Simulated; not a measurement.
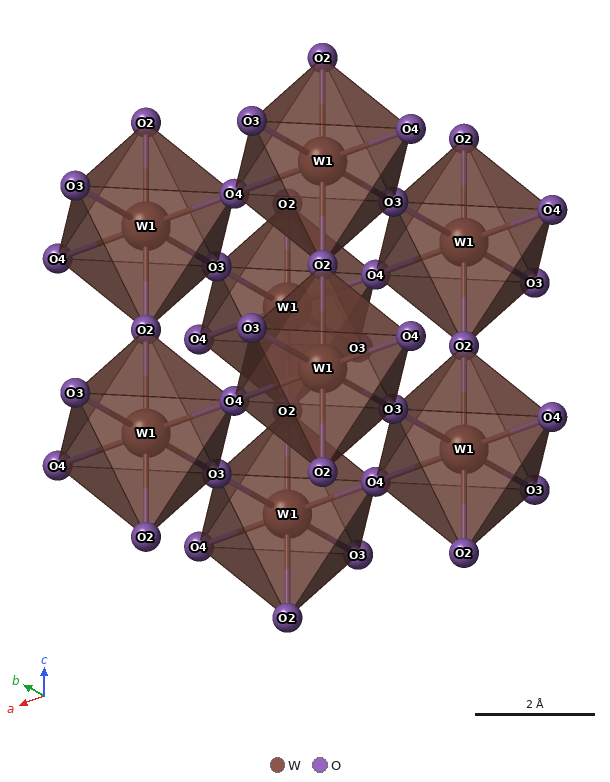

**Figure 1.** The structure (polyhedral view of the cell of the calculation, seen at an oblique angle; polyhedra are completed across the faces of the cell; atoms are numbered from 1 in the order of the input).

# What a change does: single-point calculation on WO₃

System: WO₃ (P4/mmm, 4 atoms in the cell).
Method of run 1: DFT PBE, scalar-relativistic, plane waves, PAW, no spin polarisation.

The structure derives from a Materials Project entry. Text and figures count atoms from 1; the logs count them from 0 in places.

### Input, run 1
```yaml
crystal:
  lattice:
    - [3.80620475, 0.0, 0.0]
    - [0.0, 3.80620475, 0.0]
    - [0.0, 0.0, 3.9203908925]
  atoms:
    - { symbol: W, position: [0.0, 0.0, 0.0] }
    - { symbol: O, position: [0.0, 0.0, 0.5] }
    - { symbol: O, position: [0.0, 0.5, 0.0] }
    - { symbol: O, position: [0.5, 0.0, 0.0] }
basis:
  ecutwfc: 420
kpoints:
  mp_grid: { grid: [8, 8, 8] }
hamiltonian:
  xc: pbe
scf:
  occupations: { method: gaussian, width: 0.05 }
output:
  forces: true
  stress: true
  eigenvalues: true
```

Command:
```bash
dft run input.yaml --threads 1 --pin off --max-ram 1228MiB --backend cpu --events-out ev --progress --plain --runs-dir out
```

Hardware: 1 thread of an Arm (aarch64) CPU, shared host.

### Output, shortened to warnings, some set-up lines, iterations and results (run 1)
```
Basis set: ecut = 420 eV, 1093 PW (Γ), exchange–correlation on 54×54×54 points (8 copies of the dense FFT grid, shifted against one another)
Symmetry: 16 space group operations
k-points: 75 of 512
Initial density: superposition of atomic densities (neutral atoms: chi_scale 0, normalization atom), corrected by the library's trained network
[...]
SCF iter   1: F=—  HF=-12088.203136 eV  |F-HF|=—  |Δ(HF+E_count)|=         —  Δρ=3.43e-3  dr2=1.56e-3  ethr=1.77e-3  ⟨swp⟩=5.9  Hψ=7426  notcnv=0
SCF iter   2: F=—  HF=-12088.203217 eV  |F-HF|=—  |Δ(HF+E_count)|=   8.17e-5  Δρ=1.74e-3  dr2=3.93e-4  ethr=4.89e-6  ⟨swp⟩=2.0  Hψ=3320  notcnv=0
SCF iter   3: F=—  HF=-12088.203151 eV  |F-HF|=—  |Δ(HF+E_count)|=   6.60e-5  Δρ=7.45e-4  dr2=1.88e-4  ethr=1.23e-6  ⟨swp⟩=2.0  Hψ=2243  notcnv=0
SCF iter   4: F=—  HF=-12088.203113 eV  |F-HF|=—  |Δ(HF+E_count)|=   3.85e-5  Δρ=7.88e-5  dr2=2.42e-6  ethr=5.88e-7  ⟨swp⟩=2.1  Hψ=2136  notcnv=0
SCF iter   5: F=—  HF=-12088.202094 eV  |F-HF|=—  |Δ(HF+E_count)|=   1.02e-3  Δρ=5.82e-5  dr2=1.57e-6  ethr=7.55e-9  ⟨swp⟩=2.8  Hψ=2781  notcnv=0
SCF iter   6: F=—  HF=-12088.202094 eV  |F-HF|=—  |Δ(HF+E_count)|=   2.54e-8  Δρ=1.72e-5  dr2=2.22e-7  ethr=4.91e-9  ⟨swp⟩=2.3  Hψ=2253  notcnv=0
SCF iter   7: F=-12088.202094 eV  HF=-12088.202094 eV  |F-HF|=3.97e-10  |Δ(HF+E_count)|=   1.38e-8  Δρ=8.14e-6  dr2=3.28e-8  ethr=3.13e-10  ⟨swp⟩=4.7  Hψ=5194  notcnv=0
SCF 1 converged in 7 iterations: F = -12088.202094 eV  dr2 = 3.28e-8
SCF converged after 7 iterations
Free energy (F): -12088.202094 eV
Harris-Foulkes:  -12088.202094 eV  (|F-HF|=3.97e-10)
Internal energy: -12088.202094 eV  (E = F + TS)
E sigma→0 (E₀):  -12088.202094 eV
Fermi energy:    6.004485 eV
--- Per-component energies (eV) ---
  E_band       = -361.385729
  E_kinetic    = 967.191202
  E_local      = -2748.197512  (includes V_loc(G=0)·N_el)
  E_nonlocal   = 140.633543
  E_hartree    = 1012.390779
  E_xc         = -484.473838
  E_vxc        = -515.912200  (∫ρ·V_xc dr)
  E_paw        = -9035.063480  (= ΣΔE_a)
  E_vpaw       = -229.898759  (= ΣTr[D̂ρ^β])
  E_aug_tail   = 0.007294  (compensation charges beyond the density's cutoff)
  E_ewald      = -1940.690083
  E_smearing   = -0.000000  (= −TS)
  E_closure    = -0.000000  (closes the sum)
  Σ components = -12088.202094   (vs F -12088.202094, Δ=0.00e0)
--- Forces (eV/Å), atoms counted from 1 ---
  atom   1  W      0.00000000     0.00000000     0.00000000
  atom   2  O      0.00000000     0.00000000     0.00000000
  atom   3  O      0.00000000     0.00000000     0.00000000
  atom   4  O      0.00000000    -0.00000000     0.00000000
  max |Σ_I F_I| component: 1.59e-29 eV/Å
--- Stress (GPa, compression-positive) ---
        2.403273       0.000000       0.000000
        0.000000       2.403273       0.000000
        0.000000       0.000000     -12.926161
  P = ⅓ Tr σ = -2.7065 GPa (-27.065 kbar)
```

Run 2 used a changed input.

### The two runs side by side

```csv
quantity,run 1,run 2
outcome,converged,converged
free energy per atom (eV),−3022.0505,−3022.0258
gap on the mesh (eV),0.55,0.60
pressure (GPa),−2.71,12.46
volume per atom (Å³),14.20,13.37
largest force (eV/Å),0.000,0.000
SCF iterations,7,7
irreducible k-points,75,75
plane waves at Γ,1093,1037
wall time (shared host),5.2 s,5 s
```

Which change of the input explains these differences?

The change (lines with − go, lines with + come):
```diff
-    - [0.0, 0.0, 3.9203908925]
+    - [0.0, 0.0, 3.6920186075]
```

With the same functional and potentials, run 2 lies 24.8 meV per atom higher. The gap on the mesh goes from 0.55 to 0.60 eV. The pressure goes from −2.71 to 12.46 GPa. The volume per atom goes from 14.20 to 13.37 Å³. The number of SCF iterations is the same. The plane waves at Γ go from 1093 to 1037.

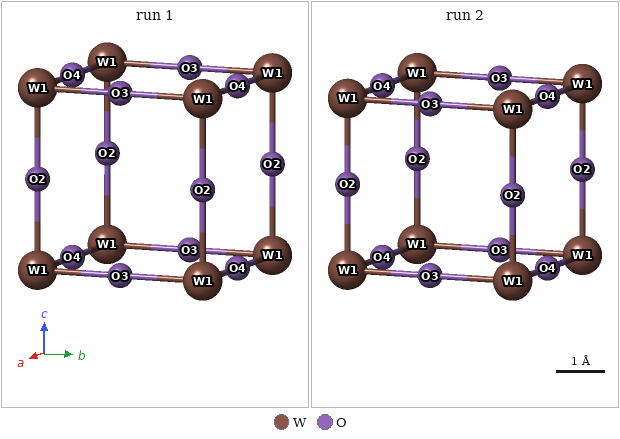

**Figure 2.** The two input geometries at one scale (ball-and-stick view of the cell of the calculation, seen slightly off an axis). No atom moves by more than 0.005 Å relative to the cell. The drawn cell changes as follows: a = b stay at 3.806 Å, c 3.920 → 3.692 Å (−5.8 %); the volume changes by −5.8 %. Among the contacts that change: W1–O2 1.960 → 1.846 Å.

### Output, shortened to warnings, some set-up lines, iterations and results (run 2)
```
Basis set: ecut = 420 eV, 1037 PW (Γ), exchange–correlation on 54×54×50 points (8 copies of the dense FFT grid, shifted against one another)
Symmetry: 16 space group operations
k-points: 75 of 512
Initial density: superposition of atomic densities (neutral atoms: chi_scale 0, normalization atom), corrected by the library's trained network
[...]
SCF iter   1: F=—  HF=-12088.103358 eV  |F-HF|=—  |Δ(HF+E_count)|=         —  Δρ=3.70e-3  dr2=2.01e-3  ethr=1.77e-3  ⟨swp⟩=6.0  Hψ=7455  notcnv=0
SCF iter   2: F=—  HF=-12088.103289 eV  |F-HF|=—  |Δ(HF+E_count)|=   6.86e-5  Δρ=1.81e-3  dr2=3.89e-4  ethr=6.27e-6  ⟨swp⟩=2.1  Hψ=3186  notcnv=0
SCF iter   3: F=—  HF=-12088.103253 eV  |F-HF|=—  |Δ(HF+E_count)|=   3.64e-5  Δρ=7.77e-4  dr2=9.22e-5  ethr=1.22e-6  ⟨swp⟩=2.0  Hψ=2225  notcnv=0
SCF iter   4: F=—  HF=-12088.103050 eV  |F-HF|=—  |Δ(HF+E_count)|=   2.02e-4  Δρ=6.17e-5  dr2=9.93e-7  ethr=2.88e-7  ⟨swp⟩=2.7  Hψ=2603  notcnv=0
SCF iter   5: F=—  HF=-12088.103051 eV  |F-HF|=—  |Δ(HF+E_count)|=   1.32e-6  Δρ=2.50e-5  dr2=3.91e-7  ethr=3.10e-9  ⟨swp⟩=2.0  Hψ=2449  notcnv=0
SCF iter   6: F=—  HF=-12088.103052 eV  |F-HF|=—  |Δ(HF+E_count)|=   6.83e-8  Δρ=1.72e-5  dr2=1.08e-7  ethr=1.22e-9  ⟨swp⟩=2.0  Hψ=2320  notcnv=0
SCF iter   7: F=-12088.103052 eV  HF=-12088.103052 eV  |F-HF|=1.99e-9  |Δ(HF+E_count)|=   1.37e-8  Δρ=4.41e-6  dr2=9.55e-9  ethr=3.13e-10  ⟨swp⟩=4.8  Hψ=5127  notcnv=0
SCF 1 converged in 7 iterations: F = -12088.103052 eV  dr2 = 9.55e-9
SCF converged after 7 iterations
Free energy (F): -12088.103052 eV
Harris-Foulkes:  -12088.103052 eV  (|F-HF|=1.99e-9)
Internal energy: -12088.103052 eV  (E = F + TS)
E sigma→0 (E₀):  -12088.103052 eV
Fermi energy:    6.860977 eV
--- Per-component energies (eV) ---
  E_band       = -338.260709
  E_kinetic    = 974.667460
  E_local      = -2698.706793  (includes V_loc(G=0)·N_el)
  E_nonlocal   = 141.288475
  E_hartree    = 997.002169
  E_xc         = -486.364875
  E_vxc        = -518.415354  (∫ρ·V_xc dr)
  E_paw        = -9036.154926  (= ΣΔE_a)
  E_vpaw       = -231.110814  (= ΣTr[D̂ρ^β])
  E_aug_tail   = 0.007502  (compensation charges beyond the density's cutoff)
  E_ewald      = -1979.842065
  E_smearing   = -0.000000  (= −TS)
  E_closure    = -0.000000  (closes the sum)
  Σ components = -12088.103052   (vs F -12088.103052, Δ=0.00e0)
--- Forces (eV/Å), atoms counted from 1 ---
  atom   1  W     -0.00000000     0.00000000     0.00000000
  atom   2  O      0.00000000     0.00000000     0.00000000
  atom   3  O      0.00000000    -0.00000000     0.00000000
  atom   4  O      0.00000000     0.00000000     0.00000000
  max |Σ_I F_I| component: 1.65e-29 eV/Å
--- Stress (GPa, compression-positive) ---
        5.392418       0.000000       0.000000
        0.000000       5.392418       0.000000
        0.000000       0.000000      26.594875
  P = ⅓ Tr σ = 12.4599 GPa (124.599 kbar)
```

For both runs: Spin–orbit coupling is left out, which matters for W.
